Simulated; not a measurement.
AgSi₃₁: single-point calculation (part 2 of 2)

The same run, continued: AgSi₃₁ (defect cell, 32 atoms in the cell); DFT, PBEsol, plane waves, PAW, spin-polarised; cutoff 80 eV, 3×3×3 k-mesh, Gaussian smearing of 0.02 eV, collinear spins. The structure derives from a Materials Project entry. Some settings of this run were made unusual or wrong on purpose.

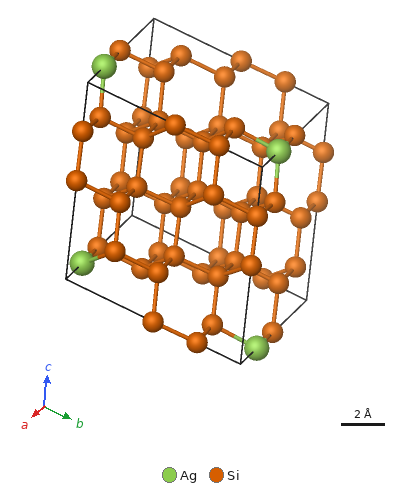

**Figure 1.** The structure as given in the input (ball-and-stick view of the cell of the calculation, seen slightly off an axis).

Output, continued:
```
--- Band table (eV; the first three rows and the last of 28) ---
  k-point 0 ↑: bands = ["-138.1892", "-88.3731", "-88.3572", "-88.3568", "-6.0973", "-6.0443", "-6.0437", "-5.3504", "-4.9589", "-4.9555", "-3.3394", "-3.2761", "-3.2563", "-3.2547", "-3.2514", "-3.2351", "-3.2199", "-3.2073", "-3.2071", "-3.0691", "-3.0683", "-3.0664", "-1.0795", "-1.0479", "-1.0361", "-0.9940", "-0.9878", "-0.9875", "1.2636", "1.2639", "1.2767", "1.2842", "1.2897", "1.2907", "1.3101", "1.3105", "1.4495", "1.6060", "1.6386", "1.6388", "3.0018", "3.0019", "3.0147", "3.0611", "3.0745", "3.0784", "3.0858", "3.1154", "3.1163", "3.3197", "3.3334", "3.3335", "3.9425", "3.9426", "3.9523", "4.2176", "4.2177", "4.2261", "5.4975", "5.4981", "5.5104", "5.5297", "5.5409", "5.5414", "5.5528", "5.5862", "5.6995", "6.2245", "6.2529", "6.2535", "7.4328", "7.4332", "7.6081", "7.6762", "7.7924", "7.7925", "7.8035", "7.8162", "7.8545", "9.3741", "9.3835", "9.3839", "9.4142", "9.4152", "9.4244", "9.4815", "9.4816", "9.4915", "9.6611", "9.7361", "9.7651", "9.9682", "9.9698", "10.0457", "10.5953", "11.7771", "11.7859", "11.7860", "11.7975", "11.8025", "11.8051", "11.8055", "11.8802", "11.9640"]
  k-point 1 ↑: bands = ["-137.0477", "-87.6639", "-87.1617", "-86.6860", "-5.6679", "-5.2762", "-5.1948", "-5.0902", "-4.9521", "-4.3378", "-4.1580", "-3.6815", "-3.6644", "-3.5798", "-3.5784", "-2.9457", "-2.9264", "-2.5657", "-2.5140", "-2.5026", "-2.3929", "-2.1971", "-2.1601", "-1.8989", "-1.1492", "-0.7295", "0.0271", "0.1858", "0.2073", "0.2927", "0.3170", "0.3661", "0.4813", "1.2087", "1.2186", "1.5095", "1.5690", "1.6779", "1.7333", "2.4490", "2.9940", "3.1513", "3.2056", "3.2446", "3.2676", "3.3460", "3.3669", "3.4573", "3.7761", "3.7947", "3.9151", "4.0230", "4.2251", "4.3958", "4.4086", "4.4439", "4.5682", "4.5891", "4.6114", "4.7679", "4.8141", "4.8918", "5.0919", "5.1536", "5.1913", "5.4632", "5.5604", "5.7371", "5.8457", "6.4957", "6.5203", "6.7552", "7.4178", "7.9801", "8.3047", "8.3258", "8.6966", "8.7837", "8.8258", "9.5598", "9.6131", "9.6259", "9.6301", "9.6695", "9.7834", "9.7877", "9.8218", "9.9197", "9.9658", "10.0036", "10.0273", "10.0848", "10.2692", "10.2875", "10.4906", "10.5490", "10.6116", "10.6704", "10.7329", "10.7480", "10.8087", "10.8807", "10.9881", "11.1262"]
  k-point 2 ↑: bands = ["-137.0477", "-87.6640", "-87.1617", "-86.6860", "-5.6675", "-5.2759", "-5.1953", "-5.0902", "-4.9521", "-4.3378", "-4.1579", "-3.6816", "-3.6645", "-3.5797", "-3.5785", "-2.9458", "-2.9264", "-2.5659", "-2.5141", "-2.5022", "-2.3930", "-2.1972", "-2.1601", "-1.8988", "-1.1492", "-0.7295", "0.0271", "0.1858", "0.2072", "0.2926", "0.3169", "0.3662", "0.4813", "1.2089", "1.2187", "1.5095", "1.5691", "1.6778", "1.7332", "2.4490", "2.9941", "3.1512", "3.2055", "3.2444", "3.2675", "3.3464", "3.3669", "3.4572", "3.7761", "3.7946", "3.9153", "4.0229", "4.2249", "4.3960", "4.4087", "4.4440", "4.5682", "4.5890", "4.6114", "4.7679", "4.8140", "4.8918", "5.0918", "5.1535", "5.1913", "5.4633", "5.5605", "5.7372", "5.8457", "6.4957", "6.5202", "6.7550", "7.4180", "7.9800", "8.3047", "8.3259", "8.6965", "8.7836", "8.8258", "9.5600", "9.6130", "9.6259", "9.6302", "9.6696", "9.7835", "9.7877", "9.8217", "9.9198", "9.9659", "10.0036", "10.0273", "10.0848", "10.2689", "10.2873", "10.4906", "10.5491", "10.6115", "10.6703", "10.7330", "10.7481", "10.8085", "10.8808", "10.9881", "11.1264"]
  k-point 13 ↓: bands = ["-137.4041", "-87.7875", "-87.4784", "-87.4770", "-5.9075", "-5.9072", "-5.6559", "-4.8163", "-4.3844", "-4.2580", "-4.0872", "-4.0609", "-4.0488", "-4.0478", "-3.3309", "-3.0517", "-2.9276", "-2.9221", "-2.9218", "-1.7267", "-1.6619", "-1.6610", "-1.5478", "-0.9351", "-0.9140", "-0.8276", "-0.8273", "-0.1514", "-0.1116", "-0.1115", "-0.0454", "0.0265", "0.1826", "0.1831", "0.3004", "1.8768", "2.5758", "2.6322", "2.6326", "2.7318", "2.9115", "3.0134", "3.0588", "3.0592", "3.2451", "3.2453", "3.2644", "3.2955", "3.7378", "3.8815", "3.8825", "3.9618", "4.4354", "4.4359", "4.5070", "4.6046", "4.7240", "4.7244", "4.9197", "4.9670", "5.0856", "5.1175", "5.1175", "5.2827", "5.3312", "5.3314", "5.6177", "5.6959", "5.6962", "5.7042", "6.5934", "6.7510", "6.7526", "7.7788", "8.6693", "8.7247", "8.7734", "8.8558", "8.8560", "8.9922", "9.1741", "9.1748", "9.3224", "9.5443", "9.8326", "9.8467", "9.8468", "9.8969", "10.3833", "10.4045", "10.4090", "10.4096", "10.4742", "10.4746", "10.5007", "10.5900", "10.6020", "10.6026", "10.6062", "10.6444", "11.0356", "11.0369", "11.1252", "11.3816"]
```

This output came from the following input.

Input:
```yaml
crystal:
  lattice:
    - [5.4338342752, 5.4338342752, 5.4338342752]
    - [-5.4338342752, 5.4338342752, -5.4338342752]
    - [-5.4338342752, -5.4338342752, 5.4338342752]
  atoms:
    - { symbol: Ag, position: [0.749564491, -0.001186589, -0.0008394499], spin: 0.2 }
    - { symbol: Si, position: [0.7496562469, 0.7449346287, 0.2548646277] }
    - { symbol: Si, position: [-0.0011483474, 0.7509796153, 0.0017791645] }
    - { symbol: Si, position: [0.7495542842, 0.4991741667, 0.4994815349] }
    - { symbol: Si, position: [5.88612e-05, 0.4965734844, 0.2476715937] }
    - { symbol: Si, position: [0.2496698152, 0.4991464484, -0.0005950915] }
    - { symbol: Si, position: [0.7496619293, 0.2545836641, 0.7451932723] }
    - { symbol: Si, position: [7.59091e-05, 0.2474243583, 0.4968532501] }
    - { symbol: Si, position: [0.2591694963, 0.2534998697, 0.2537730253] }
    - { symbol: Si, position: [0.4992555991, 0.2462535972, -0.0027306409] }
    - { symbol: Si, position: [-0.0011923254, 0.0015098756, 0.7512583717] }
    - { symbol: Si, position: [0.2496423502, -0.0008849196, 0.4994259603] }
    - { symbol: Si, position: [0.4992588901, -0.0029840964, 0.2464702958] }
    - { symbol: Si, position: [0.2400621129, 0.7440715004, 0.744320909] }
    - { symbol: Si, position: [0.5003868561, 0.7523031926, 0.502060316] }
    - { symbol: Si, position: [0.5003985492, 0.5018058853, 0.7525860784] }
    - { symbol: Si, position: [0.4857426224, -0.0094202056, -0.0092231749], spin: 0.2 }
    - { symbol: Si, position: [0.4992753764, 0.7481694725, 0.2496277223] }
    - { symbol: Si, position: [0.749675278, 0.7437408123, 0.0083582736], spin: 0.2 }
    - { symbol: Si, position: [0.504849639, 0.5046467377, 0.5049303624] }
    - { symbol: Si, position: [0.7496811747, 0.4939004677, 0.2494273501] }
    - { symbol: Si, position: [5.27833e-05, 0.4997409072, -0.0011757471] }
    - { symbol: Si, position: [0.4992698078, 0.2493684212, 0.7484108376] }
    - { symbol: Si, position: [0.7496792227, 0.2491092966, 0.4941446656] }
    - { symbol: Si, position: [0.0134638728, 0.2543545635, 0.2546209216], spin: 0.2 }
    - { symbol: Si, position: [0.2508395769, 0.2501793249, 0.0001465764] }
    - { symbol: Si, position: [0.7496255755, 0.008074699, 0.7441005841], spin: 0.2 }
    - { symbol: Si, position: [2.32251e-05, -0.00144302, 0.5000030997] }
    - { symbol: Si, position: [0.2508495221, -0.0001180644, 0.2504742816] }
    - { symbol: Si, position: [-0.0057183935, 0.7493643016, 0.7496290542] }
    - { symbol: Si, position: [0.2483714573, 0.7489437769, 0.4989845166] }
    - { symbol: Si, position: [0.2483968147, 0.4987506522, 0.7492411308] }
  host:
    lattice:
      - [0.0, 2.7169171376, 2.7169171376]
      - [2.7169171376, 0.0, 2.7169171376]
      - [2.7169171376, 2.7169171376, 0.0]
    atoms:
      - { symbol: Si, position: [0.75, 0.75, 0.75] }
      - { symbol: Si, position: [0.5, 0.5, 0.5] }
basis:
  ecutwfc: "80 eV"
  xc_grid: 2
kpoints:
  mp_grid: { grid: [3, 3, 3], shift: [0.0, 0.0, 0.0] }
hamiltonian:
  xc: pbesol
scf:
  occupations: { method: gaussian, width: 0.02 }
  max_iter: 80
output:
  forces: true
  eigenvalues: true
magnetization:
  spin_polarized: true
```

Launched with:
```bash
dft run input.yaml --threads 4 --pin off --max-ram 8192MiB --backend cpu --events-out ev --progress --plain --runs-dir out
```

What the run reported:

- outcome: converged
- electrons treated: 143
- free energy: −26237.0936 eV
- Fermi energy: 6.781 eV
- gap on the k-point mesh: none (metallic)
- net moment of the cell: 0.56 μB
- integrated absolute moment: 0.57 μB
- largest force (length of the vector): 0.286 eV/Å
- hardware: 4 threads of Intel Xeon @ 2.10GHz (Emerald Rapids), 189 GiB of memory available, shared host
- wall time: 22 s (CPU time 68 s)
- peak memory: 0.56 GiB

What went wrong:

A setting was made wrong on purpose: a cutoff far too low (`basis.ecutwfc`). The plane-wave basis is far from complete, so energies, forces and above all the stress are wrong. The program still converged, but the numbers can't be taken as results for the intended system. Warnings of the run: the cutoff is below the recommended one.
